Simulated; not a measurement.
Single-point calculation, with input and output: SnGe4Si3

System: SnGe4Si3 (8 atoms in the cell).
Method: DFT, PBE, plane waves, PAW, no spin polarisation.

The structure was made by a generator, so it may or may not be a known phase.

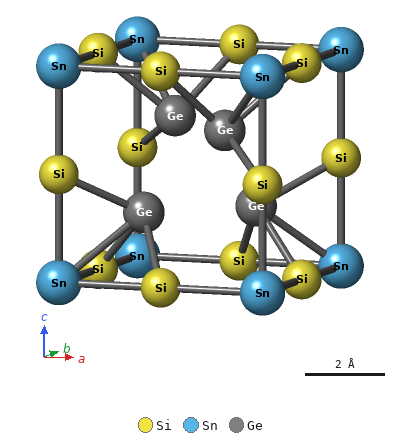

**Figure 1.** The input geometry (ball-and-stick view of the cell of the calculation, seen slightly off an axis). An atom can appear more than once, as a periodic image.

**The input**
```yaml
crystal:
  lattice:
    - [5.5865251619, 0.0, 0.0]
    - [0.0, 5.5865251619, 0.0]
    - [0.0, 0.0, 5.5865251619]
  atoms:
    - { symbol: Si, position: [0.5, 0.0, 0.0] }
    - { symbol: Si, position: [0.0, 0.0, 0.5] }
    - { symbol: Si, position: [0.0, 0.5, 0.0] }
    - { symbol: Sn, position: [0.0, 0.0, 0.0] }
    - { symbol: Ge, position: [0.3009977901, 0.3009977901, 0.3009977901] }
    - { symbol: Ge, position: [0.6990022099, 0.6990022099, 0.3009977901] }
    - { symbol: Ge, position: [0.6990022099, 0.3009977901, 0.6990022099] }
    - { symbol: Ge, position: [0.3009977901, 0.6990022099, 0.6990022099] }
basis:
  ecutwfc: 420
kpoints:
  mp_grid: { grid: [8, 8, 8], shift: [0.5, 0.5, 0.5] }
hamiltonian:
  xc: pbe
scf:
  occupations: { method: gaussian, width: 0.1 }
output:
  forces: true
  eigenvalues: true
  stress: true
```

Run on 1 thread of AMD EPYC (Zen 5), 16 GiB of memory available, shared host.

Command:
```bash
dft run input.yaml --threads 1 --pin off --max-ram 2560MiB --backend cpu --events-out ev --progress --plain --runs-dir out
```

**Output**
```
Engine: dft, x86_64-unknown-linux-gnu
Pseudopotentials: kind: paw
Pseudopotential: Si, paw, valence charge 4, recommended cutoff 420 eV (normal), Si.paw
Pseudopotential: Sn, paw, valence charge 14, recommended cutoff 420 eV (normal), Sn.paw
Pseudopotential: Ge, paw, valence charge 14, recommended cutoff 420 eV (normal), Ge.paw
Functional definition: PBE
  parameter kappa = 0.804
  parameter beta = 0.06672455060314922
  exchange = pbe_x(kappa = kappa, mu = beta*pi^2/3)
  correlation = pbe_c(beta = beta)
Crystal: 8 atoms, lattice volume = 174.351 Å³
Basis set: ecut = 420 eV, 3407 PW (Γ), exchange–correlation on 80×80×80 points (8 copies of the dense FFT grid, shifted against one another)
Bands: 50, of which v1, the nominal top of the filled ones, is band 41 counted from 1 (40 counted from 0)
Symmetry: 24 space group operations
Space group: P-43m (ITA 215), of the structure as read, at distance tolerance 5.6e-5 Å
k-points: 20 of 512 (time reversal used)
Non-local potential: Si, projectors of the file, l = 0: 2, l = 1: 2, l = 2: 2
Non-local potential: Sn, projectors of the file, l = 0: 2, l = 1: 2, l = 2: 2, l = 3: 2
Non-local potential: Ge, projectors of the file, l = 0: 2, l = 1: 2, l = 2: 3, l = 3: 1
PAW form: soft (Blöchl's): semilocal exchange-correlation on the pseudo side does not see the compensation charge
PAW one-centre angular grid: Si, 110 points (default); XC on 64 Gauss nodes
PAW one-centre angular grid: Sn, 590 points (default); XC on 64 Gauss nodes
PAW one-centre angular grid: Ge, 590 points (default); XC on 64 Gauss nodes
Initial density: superposition of atomic densities (neutral atoms: chi_scale 0, normalization atom), corrected by the library's trained network
Initial wavefunctions: pseudopotential atomic-orbital guess
Functional: x = pbe(κ = 0.804, μ = 0.2195149727645171), c = pbe(β = 0.06672455060314922)
SCF iter   1: F=—  HF=-25108.649894 eV  |F-HF|=—  |Δ(HF+E_count)|=         —  Δρ=1.79e-3  dr2=9.24e-3  ethr=1.77e-3  ⟨swp⟩=7.0  Hψ=3968  notcnv=0  defer=1
preconditioner: auto → Kerker (q_TF=auto, 2.406 Å⁻¹)  [metal: Δε(μ)=0.084 eV  Ē_g=18.954 eV  σ=0.100 eV  W_gap=0.44  n_scr=32 (ndim 8)  ℏωp=25.5 eV  f_vac=0.000  D(μ)=2.67/eV (n_scr^D=18)]
SCF iter   2: F=—  HF=-25108.647511 eV  |F-HF|=—  |Δ(HF+E_count)|=   2.38e-3  Δρ=1.15e-3  dr2=2.56e-3  ethr=1.13e-5  ⟨swp⟩=3.0  Hψ=2185  notcnv=0  defer=1
SCF iter   3: F=—  HF=-25108.647676 eV  |F-HF|=—  |Δ(HF+E_count)|=   1.65e-4  Δρ=4.11e-4  dr2=4.28e-4  ethr=3.12e-6  ⟨swp⟩=2.0  Hψ=1764  notcnv=0  defer=1
SCF iter   4: F=—  HF=-25108.647627 eV  |F-HF|=—  |Δ(HF+E_count)|=   4.90e-5  Δρ=1.97e-4  dr2=7.60e-5  ethr=5.22e-7  ⟨swp⟩=2.0  Hψ=1767  notcnv=0  defer=1
SCF iter   5: F=—  HF=-25108.647739 eV  |F-HF|=—  |Δ(HF+E_count)|=   1.13e-4  Δρ=7.99e-5  dr2=1.71e-5  ethr=9.26e-8  ⟨swp⟩=2.0  Hψ=1323  notcnv=0  defer=1
SCF iter   6: F=—  HF=-25108.647744 eV  |F-HF|=—  |Δ(HF+E_count)|=   4.56e-6  Δρ=3.34e-5  dr2=2.30e-6  ethr=2.09e-8  ⟨swp⟩=2.0  Hψ=1767  notcnv=0  defer=1
SCF iter   7: F=—  HF=-25108.647745 eV  |F-HF|=—  |Δ(HF+E_count)|=   9.75e-7  Δρ=1.43e-5  dr2=3.11e-7  ethr=2.81e-9  ⟨swp⟩=2.0  Hψ=1762  notcnv=0  defer=1
SCF iter   8: F=-25108.647745 eV  HF=-25108.647745 eV  |F-HF|=3.53e-8  |Δ(HF+E_count)|=   3.18e-8  Δρ=4.88e-6  dr2=3.65e-8  ethr=1.22e-10  ⟨swp⟩=9.8  Hψ=3943  notcnv=0
SCF 1 converged in 8 iterations: F = -25108.647745 eV  dr2 = 3.65e-8
  greatest PAW one-centre occupation: 0.998 electrons in one spin orbital (limit 2), on the Ge atom at site 6 (counted from 0), in its partial waves of l = 2
SCF converged after 8 iterations
Free energy (F): -25108.647745 eV
Harris-Foulkes:  -25108.647745 eV  (|F-HF|=3.53e-8)
Internal energy: -25108.634497 eV  (E = F + TS)
E sigma→0 (E₀):  -25108.641121 eV
Entropy (-TS):   -0.013248 eV (-1.656 meV/atom)
Fermi energy:    8.348874 eV
--- Per-component energies (eV) ---
  E_band       = -671.294884
  E_kinetic    = 744.757451
  E_local      = -11138.940375  (includes V_loc(G=0)·N_el)
  E_nonlocal   = 1707.827108
  E_hartree    = 5049.933976
  E_xc         = -848.078103
  E_vxc        = -491.227693  (∫ρ·V_xc dr)
  E_paw        = -13742.413625  (= ΣΔE_a)
  E_vpaw       = -1593.595702  (= ΣTr[D̂ρ^β])
  E_aug_tail   = 0.001441  (compensation charges beyond the density's cutoff)
  E_ewald      = -6881.722370
  E_smearing   = -0.013248  (= −TS)
  E_closure    = -0.000000  (closes the sum)
  Σ components = -25108.647745   (vs F -25108.647745, Δ=0.00e0)
--- Forces (eV/Å), atoms counted from 1 ---
  atom   1  Si     0.00000000     0.00000000     0.00000000
  atom   2  Si     0.00000000    -0.00000000    -0.00000000
  atom   3  Si     0.00000000     0.00000000    -0.00000000
  atom   4  Sn    -0.00000000     0.00000000     0.00000000
  atom   5  Ge    -0.01275128    -0.01275128    -0.01275128
  atom   6  Ge     0.01275128     0.01275128    -0.01275128
  atom   7  Ge     0.01275128    -0.01275128     0.01275128
  atom   8  Ge    -0.01275128     0.01275128     0.01275128
  max |Σ_I F_I| component: 2.90e-16 eV/Å
--- Stress (GPa, compression-positive) ---
        0.056623       0.000000      -0.000000
        0.000000       0.056623      -0.000000
       -0.000000       0.000000       0.056623
  P = ⅓ Tr σ = 0.0566 GPa (0.566 kbar)
--- Band table (eV; the first three rows and the last of 20) ---
  k-point 0: bands = ["-16.1342", "-16.1184", "-16.1184", "-16.1181", "-16.1178", "-16.1178", "-16.1001", "-16.1001", "-16.1001", "-16.0856", "-16.0856", "-16.0854", "-16.0702", "-16.0702", "-16.0701", "-16.0655", "-16.0655", "-16.0591", "-16.0591", "-16.0591", "-13.3141", "-13.3141", "-13.2795", "-13.2795", "-13.2795", "-3.9394", "-0.1823", "-0.1418", "-0.1418", "1.1061", "1.1344", "1.1344", "4.4907", "5.1305", "5.1305", "5.8744", "5.8744", "6.0720", "6.1764", "8.1782", "8.4008", "8.4008", "8.8495", "8.8495", "9.1854", "9.8028", "9.8028", "10.3950", "11.1162", "11.1162"]
  k-point 1: bands = ["-16.1341", "-16.1188", "-16.1181", "-16.1181", "-16.1174", "-16.1171", "-16.1002", "-16.1002", "-16.1000", "-16.0862", "-16.0857", "-16.0855", "-16.0707", "-16.0698", "-16.0698", "-16.0652", "-16.0650", "-16.0597", "-16.0594", "-16.0594", "-13.3141", "-13.3133", "-13.2796", "-13.2796", "-13.2795", "-3.8119", "-0.9552", "-0.1075", "-0.0953", "1.1633", "1.2130", "2.0133", "3.8556", "4.8458", "5.0765", "5.6160", "5.7502", "6.0477", "6.9179", "7.5802", "8.3811", "8.4883", "8.6956", "9.2990", "9.5497", "9.8553", "10.1023", "10.6049", "11.2554", "11.8818"]
  k-point 2: bands = ["-16.1340", "-16.1193", "-16.1180", "-16.1179", "-16.1171", "-16.1159", "-16.1003", "-16.1003", "-16.0998", "-16.0872", "-16.0857", "-16.0856", "-16.0714", "-16.0692", "-16.0692", "-16.0645", "-16.0644", "-16.0607", "-16.0599", "-16.0599", "-13.3141", "-13.3122", "-13.2798", "-13.2798", "-13.2795", "-3.5702", "-1.6980", "-0.0244", "-0.0160", "1.2029", "1.4002", "2.5727", "3.6389", "4.4970", "4.8192", "5.2811", "5.8576", "6.1584", "6.6778", "7.7181", "7.9170", "8.0418", "8.8997", "10.0294", "10.2163", "10.2647", "10.8278", "11.1591", "12.0859", "12.6789"]
  k-point 19: bands = ["-16.1322", "-16.1191", "-16.1190", "-16.1190", "-16.1151", "-16.1151", "-16.1015", "-16.1015", "-16.1015", "-16.0853", "-16.0853", "-16.0851", "-16.0692", "-16.0692", "-16.0691", "-16.0640", "-16.0640", "-16.0639", "-16.0605", "-16.0605", "-13.3099", "-13.3099", "-13.2803", "-13.2803", "-13.2803", "-2.0378", "-1.3798", "-1.3798", "-1.3503", "0.5899", "1.4154", "1.4154", "1.6230", "7.1204", "7.1204", "7.2133", "7.5532", "7.5579", "7.5579", "8.1618", "8.1618", "8.6631", "9.2402", "9.4584", "9.4584", "10.4587", "10.4587", "10.4707", "10.7782", "10.7782"]
```

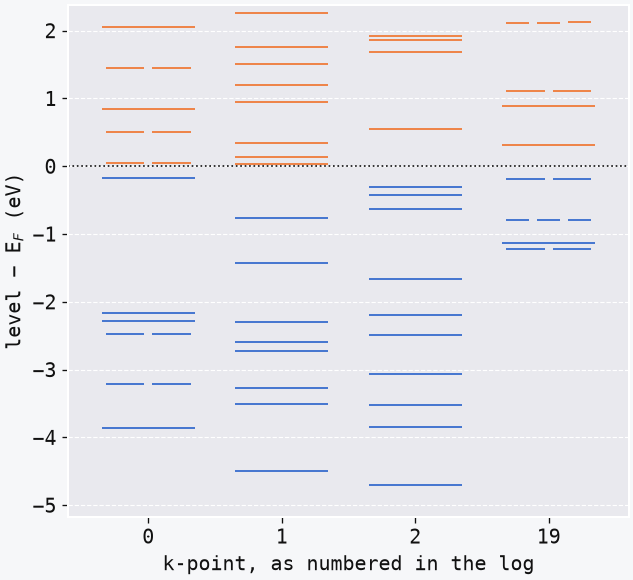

**Figure 2.** Kohn–Sham levels near the Fermi level (dotted) at the few k-points that the log prints; levels within 0.02 eV of each other stand side by side. The system is metallic on the full mesh.

**Key numbers**

```json
{"quantity": "outcome", "value": "converged"}
{"quantity": "space group (tolerance 0.01 Å)", "value": "P-43m (215)"}
{"quantity": "electrons treated", "value": "82"}
{"quantity": "free energy", "value": "−25108.6477 eV"}
{"quantity": "Fermi energy", "value": "8.349 eV"}
{"quantity": "gap on the k-point mesh", "value": "none (metallic)"}
{"quantity": "pressure", "value": "0.06 GPa"}
{"quantity": "largest force (length of the vector)", "value": "0.022 eV/Å"}
{"quantity": "wall time", "value": "4.7 s"}
{"quantity": "peak memory", "value": "0.51 GiB"}
```

**Notes**

Settings chosen away from the usual ones: kpoints.mp_grid.shift set to [0.5, 0.5, 0.5].
